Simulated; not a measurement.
# P: what the fields show

```
CELL_PARAMETERS angstrom
9.20000 0.00000 0.00000
0.00000 9.20000 0.00000
0.00000 0.00000 7.40000
ATOMIC_POSITIONS crystal
P 0.50000 0.50000 0.00000
P 0.00000 0.00000 0.00000
P 0.00000 0.50000 0.62500
P 0.50000 0.00000 0.37500
```

Space group P4/nmm; a cell that goes back to a database of computed crystals (as listed there, or changed since), not necessarily the ambient phase; spin-polarised.

Theory: DFT PBEsol, scalar-relativistic, plane waves, PAW.

The density is the valence pseudo-density of a PAW calculation; it isn't the true density close to the nuclei.

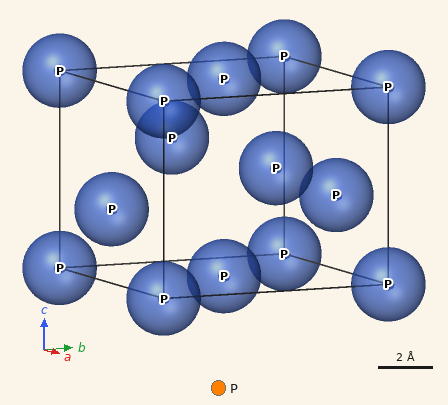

Figure 1. Isosurface of the spin density at +0.08 e/Å³ (blue), seen at an oblique angle.

### Where is the spin, and how is it ordered?

The largest spin moments sit on P: +2.9 μB (×4) in one cell of 4 atoms: parallel main moments (a ferromagnetic arrangement) in this solution. The cell of the calculation (4 atoms) carries 12.0 μB of net spin moment.

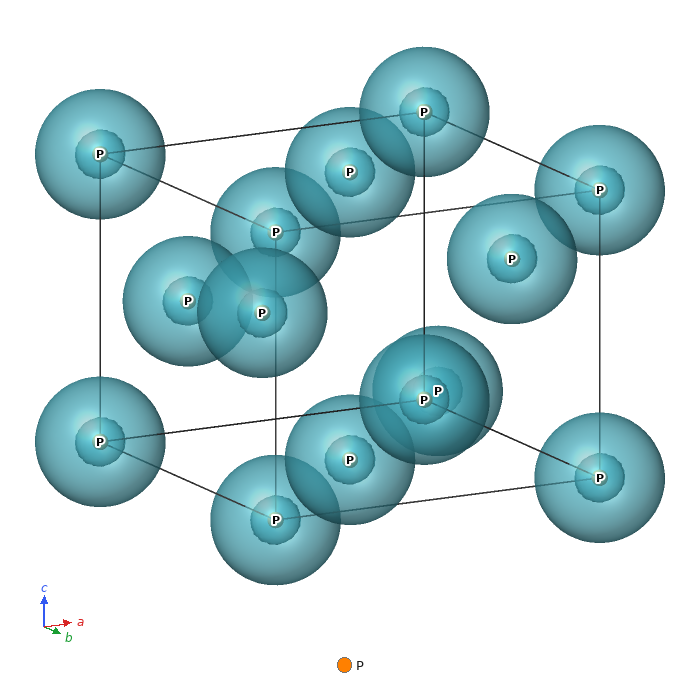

Figure 2. Isosurface of the electron localisation function at 0.75 (cyan), seen at an oblique angle. Core shells and regions of very low density are left out.

### Describe the localisation domains.

The surface consists of four regions wrapped around P (the valence shell of each), counted in one cell of 4 atoms. Regions shared between cells count once.

### Does the calculation give a band gap?

It is gapped, with a Kohn–Sham gap of 2.2 eV on the k-point mesh, an upper bound to the gap of this method.

Cost: a run of the PBEsol single point behind this (4 atoms in its input) took 54 s of wall time on one thread of Arm Neoverse V1, with a peak memory of 0.89 GiB. Launch command: `dft run input.yaml --threads 1 --pin off --max-ram 2560MiB --backend cpu --events-out ev --progress --plain --runs-dir out`. The host was shared, and the program was a development build.
